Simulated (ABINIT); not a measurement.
**Run report: BaZrO₃, Bethe–Salpeter calculation (part 1 of 2)**

The run: Bethe–Salpeter calculation of BaZrO₃ (Pm-3m, 5 atoms in the cell). Method and program: Kohn-Sham DFT of a periodic cell, PBE, PseudoDojo NC SR PBE v0.4.1 standard, BSE, no spin polarisation (ABINIT 10.8.3).

The structure derives from an entry of the Crystallography Open Database.

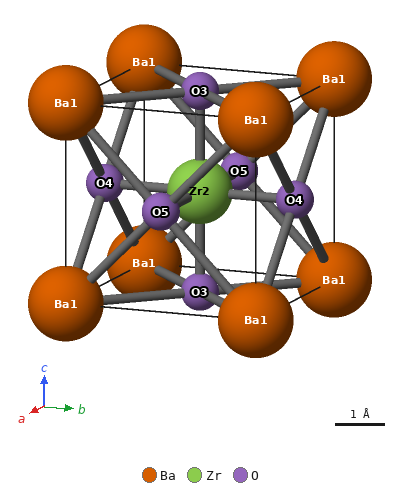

**Figure 1.** The structure (ball-and-stick view of the cell of the calculation, seen slightly off an axis; atoms are numbered from 1 in the order of the input). An atom can appear more than once, as a periodic image.

Key numbers

| quantity | value |
| --- | --- |
| outcome | converged |
| space group (tolerance 0.01 Å) | Pm-3m (221) |
| electrons treated | 40 |
| free energy | −3501.7206 eV |
| Fermi energy | 6.166 eV |
| pressure | 0.00 GPa |
| largest force (length of the vector) | under 0.001 eV/Å |
| hardware | 1 thread of Arm Neoverse V1, 112 GiB of memory available, shared host |
| wall time | 9.5 min |
| peak memory | 1 GiB |

Remarks

Further notes kept with the run: Wrong value for nkref: nkref= 64 nkbz= 3072 nkbzmx =6144; Hacking the rottb tables!. Points of doubt noted for this run: dojo041 ba apart from other sets; k mesh coarse for spectra.

Input file
```
ndtset 3

pp_dirpath "./"
pseudos "Ba.upf, Zr.upf, O.upf"

acell 3*1.0 Angstrom
rprim
     4.2289204100     0.0000000000     0.0000000000
     0.0000000000     4.2289204100     0.0000000000
     0.0000000000     0.0000000000     4.2289204100
ntypat 3
znucl 56 40 8
natom 5
typat 1 2 3 3 3
chkprim 0
chksymtnons 0
tolsym 1.0e-6
xred
            0.0            0.0            0.0
            1/2            1/2            1/2
            1/2            1/2            0.0
            1/2            0.0            1/2
            0.0            1/2            1/2

ecut 1142.878222 eV
ecutsm 0.5

kptopt 1
ngkpt 4 4 4
nshiftk 1
shiftk 0.11 0.21 0.31
chksymbreak 0
istwfk *1

ixc 11

occopt 1

nstep 80
diemac 6.0

iomode 3
prteig 0
prtebands 0

nband1 20
tolvrs1 1.0e-12
prtden1 1
prtwf1 0
ngkpt1 4 4 4
nshiftk1 1
shiftk1 0.0 0.0 0.0

iscf2 -2
getden2 1
nband2 28
nbdbuf2 4
tolwfr2 1.0e-12
nstep2 120
prtden2 0

optdriver3 99
getwfk3 2
getden3 1
bs_calctype3 1
mbpt_sciss3 0.5 eV
bs_exchange_term3 1
bs_coulomb_term3 20
mdf_epsinf3 4.78
bs_coupling3 0
bs_algorithm3 1
bs_loband3 15
nband3 22
ecutwfn3 25.0
ecuteps3 4.0
bs_freq_mesh3 0.0 13.0 0.05 eV
zcut3 0.2 eV
inclvkb3 2
```

Command:
```bash
abinit run.abi > log 2>&1
```

Log
```
.Version 10.8.3 of ABINIT
 DATASET    1 : space group Pm -3 m (#221); Bravais cP (primitive cubic)
================================================================================
 Values of the parameters that define the memory need for DATASET  1.
     intxc =       0    ionmov =       0      iscf =       7    lmnmax =       6
     lnmax =       6     mgfft =      48  mpssoang =       3    mqgrid =    3001
     natom =       5  nloc_mem =       1    nspden =       1   nspinor =       1
    nsppol =       1      nsym =      48    n1xccc =    2501    ntypat =       3
    occopt =       1   xclevel =       2
       mpw =        6704          nfft =      110592          nkpt =          10
================================================================================
================================================================================

 DATASET    2 : space group Pm -3 m (#221); Bravais cP (primitive cubic)
================================================================================
 Values of the parameters that define the memory need for DATASET  2.
     intxc =       0    ionmov =       0      iscf =      -2    lmnmax =       6
     lnmax =       6     mgfft =      48  mpssoang =       3    mqgrid =    3001
     natom =       5  nloc_mem =       1    nspden =       1   nspinor =       1
    nsppol =       1      nsym =      48    n1xccc =    2501    ntypat =       3
    occopt =       1   xclevel =       2
       mpw =        6677          nfft =      110592          nkpt =          64
================================================================================
================================================================================

 DATASET    3 : space group Pm -3 m (#221); Bravais cP (primitive cubic)
================================================================================
 Values of the parameters that define the memory need for DATASET  3.
     intxc =       0    ionmov =       0      iscf =       7    lmnmax =       6
     lnmax =       6     mgfft =      36  mpssoang =       3    mqgrid =    3001
     natom =       5  nloc_mem =       1    nspden =       1   nspinor =       1
    nsppol =       1      nsym =      48    n1xccc =    2501    ntypat =       3
    occopt =       1   xclevel =       2
       mpw =        3069          nfft =       46656          nkpt =          64
================================================================================
================================================================================

--------------------------------------------------------------------------------
------------- Echo of variables that govern the present computation ------------
--------------------------------------------------------------------------------
 -outvars: echo values of preprocessed input variables --------
            acell      1.8897261259E+00  1.8897261259E+00  1.8897261259E+00 Bohr
              amu      1.37327000E+02  9.12240000E+01  1.59994000E+01
     bs_algorithm1          2
     bs_algorithm2          2
     bs_algorithm3          1
  bs_coulomb_term1         11
  bs_coulomb_term2         11
  bs_coulomb_term3         20
     bs_freq_mesh1     0.00000000E+00  0.00000000E+00  3.67493222E-04 Hartree
     bs_freq_mesh2     0.00000000E+00  0.00000000E+00  3.67493222E-04 Hartree
     bs_freq_mesh3     0.00000000E+00  4.77741188E-01  1.83746611E-03 Hartree
        bs_loband1          0
        bs_loband2          0
        bs_loband3         15
          chkprim           0
      chksymbreak           0
      chksymtnons           0
           diemac      6.00000000E+00
             ecut1     4.20000000E+01 Hartree
             ecut2     4.20000000E+01 Hartree
             ecut3     2.50000000E+01 Hartree
          ecuteps1     0.00000000E+00 Hartree
          ecuteps2     0.00000000E+00 Hartree
          ecuteps3     4.00000000E+00 Hartree
           ecutsm      5.00000000E-01 Hartree
          ecutwfn1     0.00000000E+00 Hartree
          ecutwfn2     0.00000000E+00 Hartree
          ecutwfn3     2.50000000E+01 Hartree
           getden1          0
           getden2          1
           getden3          1
           getwfk1          0
           getwfk2          0
           getwfk3          2
             iscf1          7
             iscf2         -2
             iscf3          7
              ixc          11
           jdtset        1    2    3
                       outvar_i_n : Printing only first  50 k-points.
         kptrlatt        4    0    0      0    4    0      0    0    4
          kptrlen      3.19660055E+01
       mbpt_sciss1     0.00000000E+00 Hartree
       mbpt_sciss2     0.00000000E+00 Hartree
       mbpt_sciss3     1.83746611E-02 Hartree
       mdf_epsinf1     0.00000000E+00
       mdf_epsinf2     0.00000000E+00
       mdf_epsinf3     4.78000000E+00
            natom           5
            nband1         20
            nband2         28
            nband3         22
           nbdbuf1          0
           nbdbuf2          4
           nbdbuf3          0
           ndtset           3
            ngfft1         48      48      48
            ngfft2         48      48      48
            ngfft3         36      36      36
             nkpt1         10
             nkpt2         64
             nkpt3         64
           npweps1          0
           npweps2          0
           npweps3        179
            nstep1         80
            nstep2        120
            nstep3         80
             nsym          48
           ntypat           3
        optdriver1          0
        optdriver2          0
        optdriver3         99
           prtden1          1
           prtden2          0
           prtden3          1
        prtebands           0
           prteig           0
            prtwf1          0
            prtwf2          1
            prtwf3          1
            rprim      4.2289204100E+00  0.0000000000E+00  0.0000000000E+00
                       0.0000000000E+00  4.2289204100E+00  0.0000000000E+00
                       0.0000000000E+00  0.0000000000E+00  4.2289204100E+00
           shiftk1     0.00000000E+00  0.00000000E+00  0.00000000E+00
           shiftk2     1.10000000E-01  2.10000000E-01  3.10000000E-01
           shiftk3     1.10000000E-01  2.10000000E-01  3.10000000E-01
          spgroup         221
           tolsym      1.00000000E-06
           tolvrs1     1.00000000E-12
           tolvrs2     0.00000000E+00
           tolvrs3     0.00000000E+00
           tolwfr1     0.00000000E+00
           tolwfr2     1.00000000E-12
           tolwfr3     0.00000000E+00
            typat      1  2  3  3  3
                       outvars : Printing only first  50 k-points.
           xangst      0.0000000000E+00  0.0000000000E+00  0.0000000000E+00
                       2.1144602050E+00  2.1144602050E+00  2.1144602050E+00
                       2.1144602050E+00  2.1144602050E+00  0.0000000000E+00
                       2.1144602050E+00  0.0000000000E+00  2.1144602050E+00
                       0.0000000000E+00  2.1144602050E+00  2.1144602050E+00
            xcart      0.0000000000E+00  0.0000000000E+00  0.0000000000E+00
                       3.9957506916E+00  3.9957506916E+00  3.9957506916E+00
                       3.9957506916E+00  3.9957506916E+00  0.0000000000E+00
                       3.9957506916E+00  0.0000000000E+00  3.9957506916E+00
                       0.0000000000E+00  3.9957506916E+00  3.9957506916E+00
             xred      0.0000000000E+00  0.0000000000E+00  0.0000000000E+00
                       5.0000000000E-01  5.0000000000E-01  5.0000000000E-01
                       5.0000000000E-01  5.0000000000E-01  0.0000000000E+00
                       5.0000000000E-01  0.0000000000E+00  5.0000000000E-01
                       0.0000000000E+00  5.0000000000E-01  5.0000000000E-01
             zcut1     3.67493260E-03 Hartree
             zcut2     3.67493260E-03 Hartree
             zcut3     7.34986444E-03 Hartree
            znucl       56.00000   40.00000    8.00000

================================================================================

 chkinp: Checking input parameters for consistency, jdtset=   1.

 chkinp: Checking input parameters for consistency, jdtset=   2.

 chkinp: Checking input parameters for consistency, jdtset=   3.

================================================================================
== DATASET  1 ==================================================================

--- !DatasetInfo
iteration_state: {dtset: 1, }
dimensions: {natom: 5, nkpt: 10, mband: 20, nsppol: 1, nspinor: 1, nspden: 1, mpw: 6704, }
cutoff_energies: {ecut:  42.0, pawecutdg:  -1.0, }
electrons: {nelect:   4.00000000E+01, charge:   0.00000000E+00, occopt:   1.00000000E+00, tsmear:   1.00000000E-02, }
meta: {optdriver: 0, ionmov: 0, optcell: 0, iscf: 7, paral_kgb: 0, }
...

 Exchange-correlation functional for the present dataset will be:
  GGA: Perdew-Burke-Ernzerhof functional - ixc=11
  J.P.Perdew, K.Burke, M.Ernzerhof, PRL 77, 3865 (1996)

 Real(R)+Recip(G) space primitive vectors, cartesian coordinates (Bohr,Bohr^-1):
 R(1)=  7.9915014  0.0000000  0.0000000  G(1)=  0.1251329  0.0000000  0.0000000
 R(2)=  0.0000000  7.9915014  0.0000000  G(2)=  0.0000000  0.1251329  0.0000000
 R(3)=  0.0000000  0.0000000  7.9915014  G(3)=  0.0000000  0.0000000  0.1251329
 Unit cell volume ucvol=  5.1037000E+02 bohr^3
 Angles (23,13,12)=  9.00000000E+01  9.00000000E+01  9.00000000E+01 degrees

 getcut: wavevector=  0.0000  0.0000  0.0000  ngfft=  48  48  48
         ecut(hartree)=     42.000   => boxcut(ratio)=   2.05884

--- Pseudopotential description ------------------------------------------------
- pspini: atom type   1  psp file is ./Ba.upf
  56.00000  10.00000  171031                  znucl, zion, pspdat
12 -101130 2 -1 1958                          pspcod,pspxc,lmax,lloc,mmax
     nproj     2     2     2

- pspini: atom type   2  psp file is ./Zr.upf
  40.00000  12.00000  171031                  znucl, zion, pspdat
12 -101130 2 -1 1622                          pspcod,pspxc,lmax,lloc,mmax
     nproj     2     2     2

- pspini: atom type   3  psp file is ./O.upf
   8.00000   6.00000  171031                  znucl, zion, pspdat
12 -101130 2 -1 936                           pspcod,pspxc,lmax,lloc,mmax
     nproj     2     2     1

   2.56546439E+03                                ecore*ucvol(ha*bohr**3)
--------------------------------------------------------------------------------

================================================================================

--- !BeginCycle
iteration_state: {dtset: 1, }
solver: {iscf: 7, nstep: 80, nline: 4, wfoptalg: 0, }
tolerances: {tolvrs: 1.00E-12, }
...

     iter   Etot(hartree)      deltaE(h)  residm     vres2
 ETOT  1  -128.24156821387    -1.282E+02 2.228E-01 1.013E+03
 ETOT  2  -128.23084546468     1.072E-02 3.163E-03 1.443E+03
 ETOT  3  -128.65151479107    -4.207E-01 4.257E-02 1.328E+02
 ETOT  4  -128.68512634064    -3.361E-02 8.679E-04 4.221E+00
 ETOT  5  -128.68464710103     4.792E-04 1.778E-04 4.848E+00
 ETOT  6  -128.68585288457    -1.206E-03 5.790E-06 1.387E-02
 ETOT  7  -128.68585773481    -4.850E-06 2.258E-06 7.659E-03
 ETOT  8  -128.68585838634    -6.515E-07 4.704E-08 1.256E-03
 ETOT  9  -128.68585875024    -3.639E-07 1.176E-08 2.736E-05
 ETOT 10  -128.68585875920    -8.957E-09 5.233E-10 2.165E-06
 ETOT 11  -128.68585875949    -2.903E-10 1.603E-10 3.589E-08
 ETOT 12  -128.68585875949    -2.700E-12 4.844E-12 2.046E-09
 ETOT 13  -128.68585875950    -5.031E-12 8.662E-13 7.694E-10
 ETOT 14  -128.68585875950    -2.530E-12 5.066E-14 4.765E-11
 ETOT 15  -128.68585875950     2.984E-12 1.236E-14 2.515E-13

 At SCF step   15       vres2   =  2.52E-13 < tolvrs=  1.00E-12 =>converged.

 Cartesian components of stress tensor (hartree/bohr^3)
  sigma(1 1)= -7.10173673E-08  sigma(3 2)=  0.00000000E+00
  sigma(2 2)= -7.10173673E-08  sigma(3 1)=  0.00000000E+00
  sigma(3 3)= -7.10173673E-08  sigma(2 1)=  0.00000000E+00

--- !ResultsGS
iteration_state: {dtset: 1, }
comment   : Summary of ground state results
lattice_vectors:
- [  7.9915014,   0.0000000,   0.0000000, ]
- [  0.0000000,   7.9915014,   0.0000000, ]
- [  0.0000000,   0.0000000,   7.9915014, ]
lattice_lengths: [   7.99150,    7.99150,    7.99150, ]
lattice_angles: [ 90.000,  90.000,  90.000, ] # degrees, (23, 13, 12)
lattice_volume:   5.1037000E+02
convergence: {deltae:  2.984E-12, res2:  2.515E-13, residm:  1.236E-14, diffor: null, }
etotal    :  -1.28685859E+02
entropy   :   0.00000000E+00
fermie    :   2.26597255E-01
cartesian_stress_tensor: # hartree/bohr^3
- [ -7.10173673E-08,   0.00000000E+00,   0.00000000E+00, ]
- [  0.00000000E+00,  -7.10173673E-08,   0.00000000E+00, ]
- [  0.00000000E+00,   0.00000000E+00,  -7.10173673E-08, ]
pressure_GPa:   2.0894E-03
xred      :
- [  0.0000E+00,   0.0000E+00,   0.0000E+00, Ba]
- [  5.0000E-01,   5.0000E-01,   5.0000E-01, Zr]
- [  5.0000E-01,   5.0000E-01,   0.0000E+00,  O]
- [  5.0000E-01,   0.0000E+00,   5.0000E-01,  O]
- [  0.0000E+00,   5.0000E-01,   5.0000E-01,  O]
cartesian_forces: # hartree/bohr
- [ -0.00000000E+00,  -0.00000000E+00,  -0.00000000E+00, ]
- [ -0.00000000E+00,  -0.00000000E+00,  -0.00000000E+00, ]
- [ -0.00000000E+00,  -0.00000000E+00,  -0.00000000E+00, ]
- [ -0.00000000E+00,  -0.00000000E+00,  -0.00000000E+00, ]
- [ -0.00000000E+00,  -0.00000000E+00,  -0.00000000E+00, ]
force_length_stats: {min:   0.00000000E+00, max:   0.00000000E+00, mean:   0.00000000E+00, }
...

 Integrated electronic density in atomic spheres:
 ------------------------------------------------
 Atom  Sphere_radius  Integrated_density
    1        2.00000          5.20454322
    2        2.00000          8.24876985
    3        2.00000          6.19575602
    4        2.00000          6.19575602
    5        2.00000          6.19575602
================================================================================

 ----iterations are completed or convergence reached----
```
